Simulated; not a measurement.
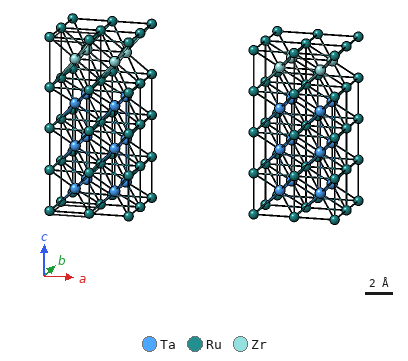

Two geometries of solid ZrTa3Ru4 (set up in P4/mmm), drawn at one scale. One is the start of a relaxation, the other its converged end. Style: ball-and-stick. Shown: the cell of the calculation, repeated 2 × 2 × 1 with one cell outlined, slightly off an axis.

The calculation used DFT PBE, scalar-relativistic, plane waves, PAW. Settings: plane-wave cutoff 420 eV; k-point mesh 12 × 12 × 4; occupations gaussian; smearing width 0.1 eV; no spin polarisation; cell and atoms relaxed; force threshold 0.01 eV/Å; at most 45 steps.

**Which one is relaxed?**

The left one is the relaxed one. Case: superlattice of 3 and 1 planes along [0 0 1]. After 10 accepted moves (12 points after the start) the energy has fallen by 34.4 meV per atom. Largest force component: 0.85 eV/Å at the start, 0.00011 eV/Å at the end. Pressure: −0.70 GPa at the start and 0.00 GPa at the end. At 2 points the geometry stayed and the basis and grid were re-selected for the new cell (energy shift of 0.1 meV per atom at most each time). The largest moves relative to the cell, 0.26 Å, are those of Ru atoms. Largest moves by element: Ru 0.26 Å, Ta 0.06 Å. Zr stays in place. Cell: a = b 3.198 → 3.118 Å (−2.5 %), c 12.791 → 13.556 Å (+6.0 %). Volume +0.7 %. Among the contacts that change: Ta–Zr 3.198 → 3.450 Å, Ru–Zr 2.769 → 2.949 Å, Ta–Ta 3.198 → 3.328 Å, Ru–Ta 2.769 → 2.661 Å. The space group stays P4/mmm (No. 123). The run took 6.3 min on 2 threads of Arm Neoverse V1, on a shared host, peak memory 0.86 GiB.
